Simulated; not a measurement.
System: fluorite-type HfO₂, space group Fm-3m, 3 atoms in the primitive cell.

```xyz
3
Lattice="0.0000 2.5575 2.5575 2.5575 0.0000 2.5575 2.5575 2.5575 0.0000" Properties=species:S:1:pos:R:3 pbc="T T T"
Hf    0.0000    0.0000    0.0000
O     3.8363    3.8363    3.8363
O     1.2788    1.2788    1.2788
```

Method: PBE, built-in PAW, no spin polarisation, no spin-orbit coupling, 9×9×9 k mesh, 420 eV cutoff, Fermi-Dirac smearing of 0.05 eV.

Predict the main features of the band structure and density of states. The path is Γ–X–W–K–Γ–L–U–W–L–K|U–X.

A wide-gap semiconductor or insulator. The gap along this path is 3.72 eV and direct: both edges lie at X. The top valence level at X is a single band, not degenerate (spin aside). The top valence band spans 1.8 eV and the lowest conduction band 1.0 eV. The direct gaps are 6.32 eV at L, 4.43 eV at Γ and 3.72 eV at X.

Spin-orbit coupling is left out, which matters for Hf. LDA, GGA and most meta-GGA functionals understate gaps. The usual form of HfO2 is monoclinic (baddeleyite).

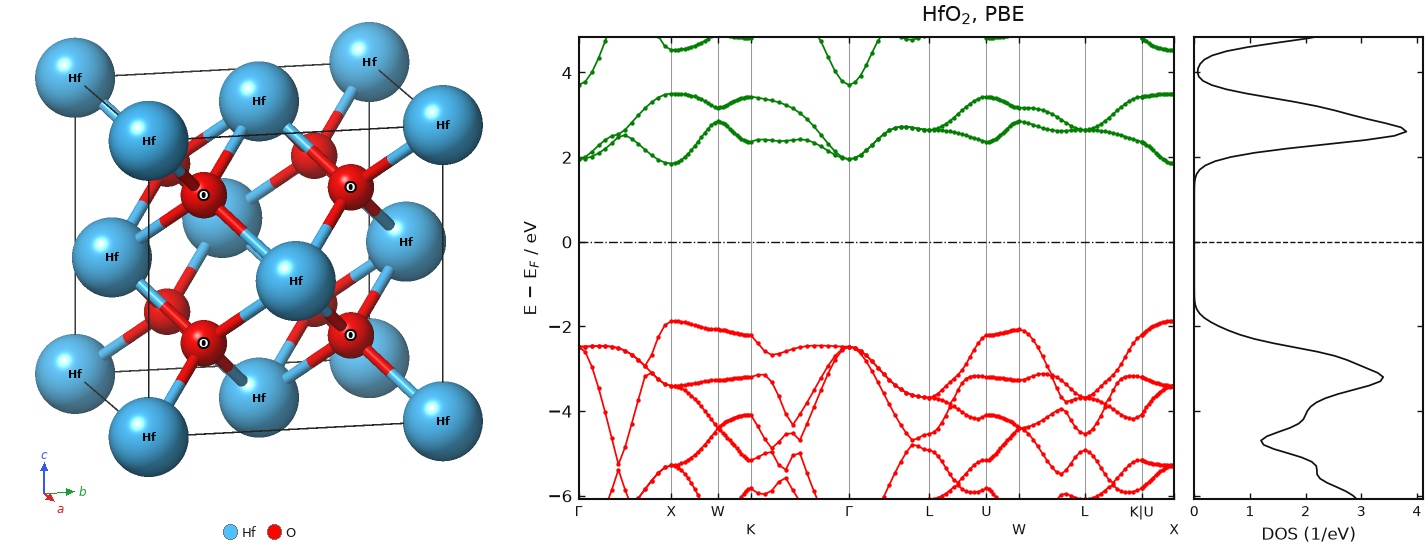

Band structure and density of states, beside the structure. Energies are counted from the Fermi level. The DOS curve is built from the levels of the k mesh with Gaussians 0.55 eV wide, which also blur the band edges; ripples of that width can come from the mesh.

Run time: the PBE band structure behind this (3 atoms in its input) took 3.4 s (wall time) on 2 threads of Arm Neoverse N1, with a peak memory of 0.31 GiB. Command: `dft run input.yaml --threads 2 --pin off --max-ram 5632MiB --backend cpu --events-out ev --progress --plain --runs-dir out`. The host was shared, so the time is rough. The program was a development build.
